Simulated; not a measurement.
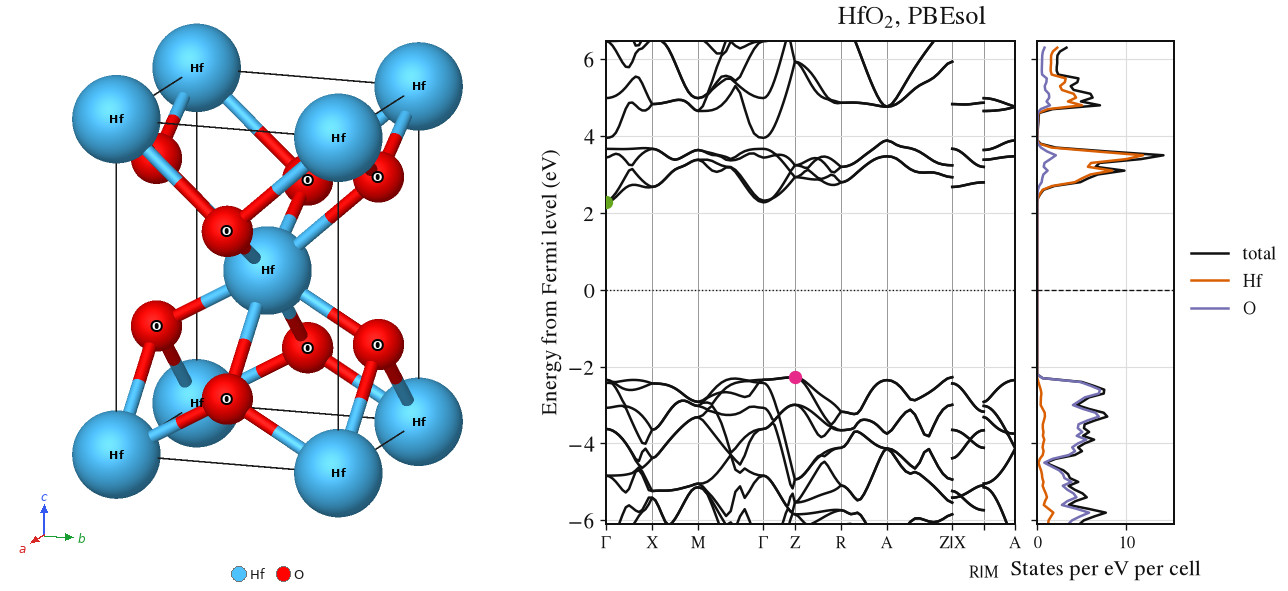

Band structure and density of states of HfO₂, space group P4_2/nmc (No. 137), 6 atoms in the cell, beside the structure. DFT PBEsol, scalar-relativistic, plane waves, PAW, no spin polarisation, 6×6×4 k mesh, 420 eV cutoff, Gaussian smearing of 0.02 eV. Energies are counted from the Fermi level. The partial curves are projected on Löwdin-orthogonalised atomic shells.

An insulator. The gap along this path is 4.55 eV and indirect, from the valence-band top at Z to the conduction-band bottom at Γ; the smallest direct gap is 4.62 eV, at Γ. Two bands meet at the valence-band top at Z: it is doubly degenerate (spin aside). The top valence band spans 1.0 eV and the lowest conduction band 1.2 eV. The direct gaps are 5.11 eV at X, 5.20 eV at Z and 5.97 eV at R.

The cell is at −7 GPa in this functional. Spin-orbit coupling is left out, which matters for Hf.

Cost: a run of the PBEsol single point behind this (6 atoms in its input) took 28 s on 2 threads of Arm Neoverse V2, with a peak memory of 0.5 GiB. The host was shared, and the program was a development build.
